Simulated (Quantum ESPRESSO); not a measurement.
## Sb: relaxation of cell and atoms (part 1 of 2)

- system: Sb (P6₃/mmc, 2 atoms in the cell)
- method: Kohn-Sham DFT of a periodic cell, PBEsol, GBRV 1.5 PBEsol, no spin polarisation (Quantum ESPRESSO 7.5)

The structure derives from a Materials Project entry.

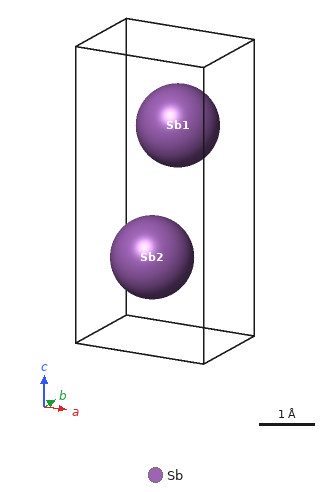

**Figure 1.** The structure (spheres-only view of the cell of the calculation, seen slightly off an axis; atoms are numbered from 1 in the order of the input). An atom can appear more than once, as a periodic image.

Key numbers

```csv
quantity,value
outcome,converged
space group (tolerance 0.01 Å),P6₃/mmc (194)
electrons treated,30
free energy,−5022.7994 eV
Fermi energy,12.214 eV
gap on the k-point mesh,none (metallic)
pressure,−0.01 GPa
final volume,51.98 Å³
largest force (length of the vector) at the end,under 0.001 eV/Å
final cell,"a = 3.351 Å, b = 3.351 Å, c = 5.345 Å, α = 90.00°, β = 90.00°, γ = 120.00°"
hardware,"2 threads of Intel Xeon @ 2.50GHz (Skylake/Cascade Lake), 189 GiB of memory available, shared host"
wall time,5.6 min (CPU time 11 min)
peak memory,0.28 GiB
```

The input
```
&CONTROL
  calculation = 'vc-relax'
  prefix = 'pwscf'
  outdir = './tmp'
  pseudo_dir = './pseudo'
  tprnfor = .true.
  tstress = .true.
  disk_io = 'low'
  nstep = 40
  forc_conv_thr = 0.0004
  etot_conv_thr = 1d-05
/
&SYSTEM
  ibrav = 0
  nat = 2
  ntyp = 1
  ecutwfc = 45
  ecutrho = 360
  nbnd = 22
  occupations = 'smearing'
  smearing = 'fd'
  degauss = 0.00367493
/
&ELECTRONS
  conv_thr = 4d-10
  electron_maxstep = 120
  mixing_beta = 0.5
/
&IONS
  ion_dynamics = 'bfgs'
/
&CELL
  cell_dynamics = 'bfgs'
  press = 0
  press_conv_thr = 0.3
/
ATOMIC_SPECIES
Sb   121.7600 sb_pbesol_v1.4.uspp.F.UPF
CELL_PARAMETERS angstrom
   3.3545324186    0.0000000000    0.0000000000
  -1.6772662093    2.9051102923    0.0000000000
   0.0000000000    0.0000000000    5.4701606500
ATOMIC_POSITIONS crystal
Sb     0.6666666667    0.3333333333    0.7500000000
Sb     0.3333333333    0.6666666667    0.2500000000
K_POINTS automatic
9 9 5 0 0 0
```

Launched with:
```bash
OMP_NUM_THREADS=1 mpirun -n 2 pw.x -nk 2 -in pw.in > pw.out
```

Log
```
This program is part of the open-source Quantum ESPRESSO suite
     for quantum simulation of materials; please cite
         "P. Giannozzi et al., J. Phys.:Condens. Matter 21 395502 (2009);
         "P. Giannozzi et al., J. Phys.:Condens. Matter 29 465901 (2017);
         "P. Giannozzi et al., J. Chem. Phys. 152 154105 (2020);
          URL
     in publications or presentations arising from this work. More details at

     Message from routine setup:
     using ibrav=0 with symmetry is DISCOURAGED, use correct ibrav instead

     K-points division:     npool     =       2
     Subspace diagonalization in iterative solution of the eigenvalue problem:
     a serial algorithm will be used

     G-vector sticks info
     --------------------
     sticks:   dense  smooth     PW     G-vecs:    dense   smooth      PW
     Sum        1003     499    151                41529    14643    2539

     Using Slab Decomposition

     bravais-lattice index     =            0
     lattice parameter (alat)  =       6.3391  a.u.
     unit-cell volume          =     359.7421 (a.u.)^3
     number of atoms/cell      =            2
     number of atomic types    =            1
     number of electrons       =        30.00
     number of Kohn-Sham states=           22
     kinetic-energy cutoff     =      45.0000  Ry
     charge density cutoff     =     360.0000  Ry
     scf convergence threshold =      4.0E-10
     mixing beta               =       0.5000
     number of iterations used =            8  plain     mixing
     energy convergence thresh.=      1.0E-05
     force convergence thresh. =      4.0E-04
     press convergence thresh. =      3.0E-01
     Exchange-correlation= SLA  PW   PSX  PSC
                           (   1   4  10   8   0   0   0)
     nstep                     =           40

     celldm(1)=   6.339148  celldm(2)=   0.000000  celldm(3)=   0.000000
     celldm(4)=   0.000000  celldm(5)=   0.000000  celldm(6)=   0.000000

     crystal axes: (cart. coord. in units of alat)
               a(1) = (   1.000000   0.000000   0.000000 )
               a(2) = (  -0.500000   0.866025   0.000000 )
               a(3) = (   0.000000   0.000000   1.630678 )

     reciprocal axes: (cart. coord. in units 2 pi/alat)
               b(1) = (  1.000000  0.577350 -0.000000 )
               b(2) = (  0.000000  1.154701  0.000000 )
               b(3) = (  0.000000 -0.000000  0.613242 )

     PseudoPot. # 1 for Sb read from file:
     sb_pbesol_v1.4.uspp.F.UPF
     Pseudo is Ultrasoft + core correction, Zval = 15.0
     Generated by new atomic code, or converted to UPF format
     Using radial grid of  891 points,  6 beta functions with:
                l(1) =   0
                l(2) =   0
                l(3) =   1
                l(4) =   1
                l(5) =   2
                l(6) =   2
     Q(r) pseudized with  8 coefficients,  rinner =    1.350   1.350   1.350
                                                       1.350   1.350

     atomic species   valence    mass     pseudopotential
     Sb               15.00   121.76000     Sb( 1.00)

     24 Sym. Ops., with inversion, found (12 have fractional translation)

   Cartesian axes

     site n.     atom                  positions (alat units)
         1        Sb     tau(   1) = (   0.5000000   0.2886751   1.2230082  )
         2        Sb     tau(   2) = (  -0.0000000   0.5773503   0.4076694  )

     number of k points=    36  Fermi-Dirac smearing, width (Ry)=  0.0037
                       cart. coord. in units 2pi/alat
        k(    1) = (   0.0000000   0.0000000   0.0000000), wk =   0.0049383
        k(    2) = (   0.0000000   0.0000000   0.1226484), wk =   0.0098765
        k(    3) = (   0.0000000   0.0000000   0.2452968), wk =   0.0098765
        k(    4) = (   0.0000000   0.1283001   0.0000000), wk =   0.0296296
        k(    5) = (   0.0000000   0.1283001   0.1226484), wk =   0.0592593
        k(    6) = (   0.0000000   0.1283001   0.2452968), wk =   0.0592593
        k(    7) = (   0.0000000   0.2566001   0.0000000), wk =   0.0296296
        k(    8) = (   0.0000000   0.2566001   0.1226484), wk =   0.0592593
        k(    9) = (   0.0000000   0.2566001   0.2452968), wk =   0.0592593
        k(   10) = (   0.0000000   0.3849002   0.0000000), wk =   0.0296296
        k(   11) = (   0.0000000   0.3849002   0.1226484), wk =   0.0592593
        k(   12) = (   0.0000000   0.3849002   0.2452968), wk =   0.0592593
        k(   13) = (   0.0000000   0.5132002   0.0000000), wk =   0.0296296
        k(   14) = (   0.0000000   0.5132002   0.1226484), wk =   0.0592593
        k(   15) = (   0.0000000   0.5132002   0.2452968), wk =   0.0592593
        k(   16) = (   0.1111111   0.1924501   0.0000000), wk =   0.0296296
        k(   17) = (   0.1111111   0.1924501   0.1226484), wk =   0.0592593
        k(   18) = (   0.1111111   0.1924501   0.2452968), wk =   0.0592593
        k(   19) = (   0.1111111   0.3207501   0.0000000), wk =   0.0592593
        k(   20) = (   0.1111111   0.3207501   0.1226484), wk =   0.1185185
        k(   21) = (   0.1111111   0.3207501   0.2452968), wk =   0.1185185
        k(   22) = (   0.1111111   0.4490502   0.0000000), wk =   0.0592593
        k(   23) = (   0.1111111   0.4490502   0.1226484), wk =   0.1185185
        k(   24) = (   0.1111111   0.4490502   0.2452968), wk =   0.1185185
        k(   25) = (   0.1111111   0.5773503   0.0000000), wk =   0.0296296
        k(   26) = (   0.1111111   0.5773503   0.1226484), wk =   0.0592593
        k(   27) = (   0.1111111   0.5773503   0.2452968), wk =   0.0592593
        k(   28) = (   0.2222222   0.3849002   0.0000000), wk =   0.0296296
        k(   29) = (   0.2222222   0.3849002   0.1226484), wk =   0.0592593
        k(   30) = (   0.2222222   0.3849002   0.2452968), wk =   0.0592593
        k(   31) = (   0.2222222   0.5132002   0.0000000), wk =   0.0592593
        k(   32) = (   0.2222222   0.5132002   0.1226484), wk =   0.1185185
        k(   33) = (   0.2222222   0.5132002   0.2452968), wk =   0.1185185
        k(   34) = (   0.3333333   0.5773503   0.0000000), wk =   0.0098765
        k(   35) = (   0.3333333   0.5773503   0.1226484), wk =   0.0197531
        k(   36) = (   0.3333333   0.5773503   0.2452968), wk =   0.0197531

     Dense  grid:    41529 G-vectors     FFT dimensions: (  40,  40,  64)

     Smooth grid:    14643 G-vectors     FFT dimensions: (  27,  27,  48)

     Check: negative core charge=   -0.000003

     Initial potential from superposition of free atoms

     starting charge      28.0000, renormalised to      30.0000
     Starting wfcs are   18 randomized atomic wfcs +    4 random wfcs

     Self-consistent Calculation

     iteration #  1     ecut=    45.00 Ry     beta= 0.50
     Davidson diagonalization with overlap
     ethr =  1.00E-02,  avg # of iterations =  5.9

     total energy              =    -368.77740365 Ry
     estimated scf accuracy    <       2.00506310 Ry

     iteration #  2     ecut=    45.00 Ry     beta= 0.50
     Davidson diagonalization with overlap
     ethr =  6.68E-03,  avg # of iterations =  2.0

     total energy              =    -369.16627851 Ry
     estimated scf accuracy    <       0.02568865 Ry

     iteration #  3     ecut=    45.00 Ry     beta= 0.50
     Davidson diagonalization with overlap
     ethr =  8.56E-05,  avg # of iterations =  3.7

     total energy              =    -369.16822248 Ry
     estimated scf accuracy    <       0.00273465 Ry

     iteration #  4     ecut=    45.00 Ry     beta= 0.50
     Davidson diagonalization with overlap
     ethr =  9.12E-06,  avg # of iterations =  3.4

     total energy              =    -369.16847035 Ry
     estimated scf accuracy    <       0.00001746 Ry

     iteration #  5     ecut=    45.00 Ry     beta= 0.50
     Davidson diagonalization with overlap
     ethr =  5.82E-08,  avg # of iterations =  3.4

     total energy              =    -369.16848049 Ry
     estimated scf accuracy    <       0.00000290 Ry

     iteration #  6     ecut=    45.00 Ry     beta= 0.50
     Davidson diagonalization with overlap
     ethr =  9.68E-09,  avg # of iterations =  2.0

     total energy              =    -369.16848093 Ry
     estimated scf accuracy    <       0.00000003 Ry

     iteration #  7     ecut=    45.00 Ry     beta= 0.50
     Davidson diagonalization with overlap
     ethr =  8.33E-11,  avg # of iterations =  2.2

     total energy              =    -369.16848095 Ry
     estimated scf accuracy    <          5.1E-09 Ry

     iteration #  8     ecut=    45.00 Ry     beta= 0.50
     Davidson diagonalization with overlap
     ethr =  1.69E-11,  avg # of iterations =  2.0

     End of self-consistent calculation

          k = 0.0000 0.0000 0.0000 (  1811 PWs)   bands (ev):

   -17.3977 -17.3885 -17.3794 -17.3794 -17.3751 -17.3751 -17.3702 -17.3702
   -17.3179 -17.3179  -1.1655   2.6703   5.9662  15.4580  15.4580  17.0975
    17.0975  17.3349  19.7548  21.0646  22.2841  22.2842

          k = 0.0000 0.0000 0.1226 (  1834 PWs)   bands (ev):

   -17.3969 -17.3894 -17.3847 -17.3847 -17.3775 -17.3775 -17.3595 -17.3595
   -17.3210 -17.3210  -0.9652   1.8400   7.2021  15.5453  15.6063  15.6063
    16.9503  16.9503  19.9108  21.3555  21.8983  21.8983

          k = 0.0000 0.0000 0.2453 (  1846 PWs)   bands (ev):

   -17.3943 -17.3914 -17.3865 -17.3865 -17.3829 -17.3829 -17.3437 -17.3437
   -17.3299 -17.3299  -0.3683   0.6026   9.6393  12.5368  16.0106  16.0106
    16.5337  16.5337  20.3816  21.1643  21.7165  21.7166

          k = 0.0000 0.1283 0.0000 (  1823 PWs)   bands (ev):

   -17.3969 -17.3879 -17.3767 -17.3733 -17.3729 -17.3710 -17.3709 -17.3665
   -17.3226 -17.3171  -0.9468   2.8598   6.1958  13.5541  14.7266  15.9861
    17.0798  17.1778  19.6828  21.2797  22.0635  22.5513

          k = 0.0000 0.1283 0.1226 (  1830 PWs)   bands (ev):

   -17.3957 -17.3909 -17.3830 -17.3792 -17.3741 -17.3691 -17.3597 -17.3589
   -17.3248 -17.3203  -0.7468   2.0432   7.4091  13.7370  14.9022  15.2632
    15.9791  16.8544  19.5072  21.0616  21.8420  22.2386

          k = 0.0000 0.1283 0.2453 (  1842 PWs)   bands (ev):

   -17.3945 -17.3939 -17.3840 -17.3797 -17.3792 -17.3750 -17.3443 -17.3435
   -17.3320 -17.3296  -0.1513   0.8157   9.8038  12.6095  14.2651  15.0558
    15.4027  16.1306  19.5191  20.1486  22.2463  22.4608

          k = 0.0000 0.2566 0.0000 (  1822 PWs)   bands (ev):

   -17.4049 -17.3814 -17.3793 -17.3777 -17.3765 -17.3523 -17.3497 -17.3446
   -17.3337 -17.3154  -0.2954   3.4000   6.8730  10.6618  13.6111  13.7007
    15.9309  16.6816  17.9729  20.4931  21.6933  22.4976

          k = 0.0000 0.2566 0.1226 (  1832 PWs)   bands (ev):

   -17.4036 -17.3921 -17.3785 -17.3760 -17.3684 -17.3525 -17.3489 -17.3455
   -17.3315 -17.3188  -0.0969   2.6343   7.9741  10.9118  13.0063  13.8077
    15.5556  16.1956  18.0579  20.0554  20.3528  23.1765

          k = 0.0000 0.2566 0.2453 (  1832 PWs)   bands (ev):

   -17.4014 -17.3985 -17.3793 -17.3733 -17.3674 -17.3568 -17.3413 -17.3377
   -17.3325 -17.3273   0.4928   1.4443  10.0111  11.7132  11.7779  13.6522
    14.3776  15.2444  18.1638  18.9816  21.7205  23.8992

          k = 0.0000 0.3849 0.0000 (  1834 PWs)   bands (ev):

   -17.4157 -17.3914 -17.3861 -17.3796 -17.3623 -17.3454 -17.3304 -17.3255
   -17.3195 -17.3140   0.7616   4.0977   7.9519   8.2165  11.2546  12.7468
    13.9677  16.0045  16.9060  19.7958  21.0900  21.7746

          k = 0.0000 0.3849 0.1226 (  1836 PWs)   bands (ev):

   -17.4137 -17.3981 -17.3811 -17.3800 -17.3613 -17.3472 -17.3286 -17.3232
   -17.3222 -17.3145   0.9553   3.4946   7.8294   9.5114  10.4723  12.9520
    14.5667  15.4743  17.1647  18.7707  20.1663  22.6522

          k = 0.0000 0.3849 0.2453 (  1837 PWs)   bands (ev):

   -17.4093 -17.4045 -17.3826 -17.3752 -17.3641 -17.3443 -17.3312 -17.3215
   -17.3202 -17.3168   1.5262   2.4288   8.3359   9.2760  11.7139  13.5478
    13.9730  14.4594  17.3920  18.3264  19.5253  22.0026

          k = 0.0000 0.5132 0.0000 (  1848 PWs)   bands (ev):

   -17.4226 -17.3984 -17.3902 -17.3818 -17.3525 -17.3521 -17.3164 -17.3134
   -17.3097 -17.3031   2.0669   4.0160   7.3571   9.2208   9.2294  12.1025
    12.2892  15.5953  16.4118  19.4710  20.7663  21.4145

          k = 0.0000 0.5132 0.1226 (  1838 PWs)   bands (ev):

   -17.4199 -17.4036 -17.3839 -17.3832 -17.3641 -17.3407 -17.3224 -17.3114
   -17.3075 -17.3032   2.2426   3.9104   6.7164   8.4073  10.5101  12.4975
    13.1137  15.0569  16.6441  18.3600  20.8320  22.3062

          k = 0.0000 0.5132 0.2453 (  1833 PWs)   bands (ev):

   -17.4139 -17.4090 -17.3870 -17.3807 -17.3649 -17.3418 -17.3221 -17.3107
   -17.3057 -17.3041   2.7410   3.4230   6.5564   7.2586  12.6126  13.1022
    14.0271  14.0540  17.2201  17.8027  18.7080  20.0383

          k = 0.1111 0.1925 0.0000 (  1829 PWs)   bands (ev):

   -17.3945 -17.3898 -17.3791 -17.3772 -17.3716 -17.3672 -17.3521 -17.3503
   -17.3299 -17.3163  -0.5115   3.2263   6.6496  11.8196  12.8071  15.2968
    16.1391  16.4030  19.7535  20.4511  20.7374  21.6166

          k = 0.1111 0.1925 0.1226 (  1837 PWs)   bands (ev):

   -17.3932 -17.3928 -17.3860 -17.3745 -17.3690 -17.3613 -17.3517 -17.3504
   -17.3291 -17.3199  -0.3124   2.4413   7.8019  12.0315  12.9240  14.3907
    15.6533  15.9976  19.7426  20.1204  20.9313  21.8832

          k = 0.1111 0.1925 0.2453 (  1837 PWs)   bands (ev):

   -17.3957 -17.3955 -17.3834 -17.3758 -17.3683 -17.3633 -17.3441 -17.3422
   -17.3306 -17.3289   0.2795   1.2369  10.0458  12.3392  12.6586  13.4235
    14.5450  14.7743  19.7318  19.9977  21.9940  22.1147

          k = 0.1111 0.3208 0.0000 (  1829 PWs)   bands (ev):

   -17.4021 -17.3900 -17.3817 -17.3786 -17.3691 -17.3498 -17.3407 -17.3323
   -17.3250 -17.3156   0.3456   3.8746   7.5322   9.4260  11.2739  13.2144
    14.8946  15.1259  18.9015  18.9863  21.8852  21.9867

          k = 0.1111 0.3208 0.1226 (  1829 PWs)   bands (ev):

   -17.4015 -17.3932 -17.3828 -17.3764 -17.3657 -17.3504 -17.3414 -17.3338
   -17.3214 -17.3183   0.5418   3.1832   8.3238   9.8871  11.2173  12.5441
    14.4134  15.5184  18.9634  19.5240  20.3704  21.9042

          k = 0.1111 0.3208 0.2453 (  1838 PWs)   bands (ev):

   -17.4010 -17.3991 -17.3792 -17.3723 -17.3648 -17.3509 -17.3419 -17.3366
   -17.3211 -17.3180   1.1222   2.0503   9.4271  10.4510  11.4845  12.5434
    13.4024  14.3564  19.1402  19.8485  20.8226  22.8261

          k = 0.1111 0.4491 0.0000 (  1837 PWs)   bands (ev):

   -17.4106 -17.4003 -17.3844 -17.3732 -17.3594 -17.3506 -17.3290 -17.3166
   -17.3151 -17.3081   1.5621   4.3218   7.6609   8.7605   9.9812  11.4765
    12.9796  14.4859  18.0953  18.2608  22.3981  22.6674

          k = 0.1111 0.4491 0.1226 (  1834 PWs)   bands (ev):

   -17.4091 -17.4000 -17.3852 -17.3747 -17.3631 -17.3455 -17.3253 -17.3238
   -17.3137 -17.3068   1.7482   3.9561   7.2343   9.3611  10.0255  11.4762
    13.5501  14.2998  18.4281  18.6248  20.8389  21.6758

          k = 0.1111 0.4491 0.2453 (  1833 PWs)   bands (ev):

   -17.4063 -17.4038 -17.3802 -17.3754 -17.3667 -17.3447 -17.3299 -17.3224
   -17.3111 -17.3067   2.2894   3.1093   7.4384   8.2609  11.4544  12.3351
    12.9910  14.6621  18.4440  19.2496  19.5022  21.1914

          k = 0.1111 0.5774 0.0000 (  1840 PWs)   bands (ev):

   -17.4138 -17.4046 -17.3850 -17.3737 -17.3547 -17.3520 -17.3206 -17.3149
   -17.3083 -17.3048   2.5874   3.8278   7.5839   8.9358   9.7283  10.9852
    11.7350  14.2619  17.8279  18.0479  22.3059  23.0214

          k = 0.1111 0.5774 0.1226 (  1844 PWs)   bands (ev):

   -17.4118 -17.4037 -17.3857 -17.3753 -17.3649 -17.3399 -17.3243 -17.3143
   -17.3072 -17.3053   2.7476   3.8430   6.9091   8.1154  10.4824  11.6367
    12.6739  13.7628  18.2425  18.3767  21.4516  21.8716

          k = 0.1111 0.5774 0.2453 (  1832 PWs)   bands (ev):

   -17.4080 -17.4061 -17.3812 -17.3784 -17.3678 -17.3443 -17.3210 -17.3100
   -17.3087 -17.3067   3.1809   3.6695   6.4770   7.0087  11.2962  12.2472
    13.4861  14.5182  18.1916  18.8374  19.6549  19.9177

          k = 0.2222 0.3849 0.0000 (  1835 PWs)   bands (ev):

   -17.4017 -17.3849 -17.3845 -17.3809 -17.3508 -17.3493 -17.3484 -17.3241
   -17.3170 -17.3086   1.3765   4.3993   8.5856   8.6166   9.1291  12.0397
    13.0368  13.5777  17.1339  21.2547  21.8843  22.7898

          k = 0.2222 0.3849 0.1226 (  1816 PWs)   bands (ev):

   -17.3981 -17.3920 -17.3837 -17.3776 -17.3577 -17.3446 -17.3434 -17.3272
   -17.3186 -17.3068   1.5653   3.9206   8.0322   9.2255  10.1687  11.0535
    12.4466  14.6979  18.1054  20.4431  21.4613  21.9568

          k = 0.2222 0.3849 0.2453 (  1836 PWs)   bands (ev):

   -17.3988 -17.3987 -17.3721 -17.3700 -17.3649 -17.3482 -17.3411 -17.3376
   -17.3122 -17.3065   2.1176   2.9717   8.3388   9.0336  10.5117  11.0989
    12.7163  14.7718  19.4906  19.9168  21.8032  21.8466

          k = 0.2222 0.5132 0.0000 (  1827 PWs)   bands (ev):

   -17.4095 -17.3889 -17.3771 -17.3634 -17.3575 -17.3501 -17.3333 -17.3214
   -17.3179 -17.3082   2.6392   4.2178   7.7504   8.9508   9.8721  10.2548
    12.0901  12.2348  16.2046  21.2012  24.0717  24.5388

          k = 0.2222 0.5132 0.1226 (  1839 PWs)   bands (ev):

   -17.4029 -17.3918 -17.3859 -17.3647 -17.3566 -17.3428 -17.3287 -17.3255
   -17.3213 -17.3075   2.8025   4.1544   7.4002   8.4656   9.4022  11.1676
    11.6967  13.4498  17.1798  21.2825  21.6122  23.3844

          k = 0.2222 0.5132 0.2453 (  1833 PWs)   bands (ev):

   -17.3997 -17.3981 -17.3760 -17.3650 -17.3599 -17.3492 -17.3310 -17.3248
   -17.3155 -17.3084   3.2521   3.8150   7.1716   7.7242   9.4462  10.2917
    13.6487  14.8349  18.7388  19.7090  20.6497  21.6550

          k = 0.3333 0.5774 0.0000 (  1803 PWs)   bands (ev):
```
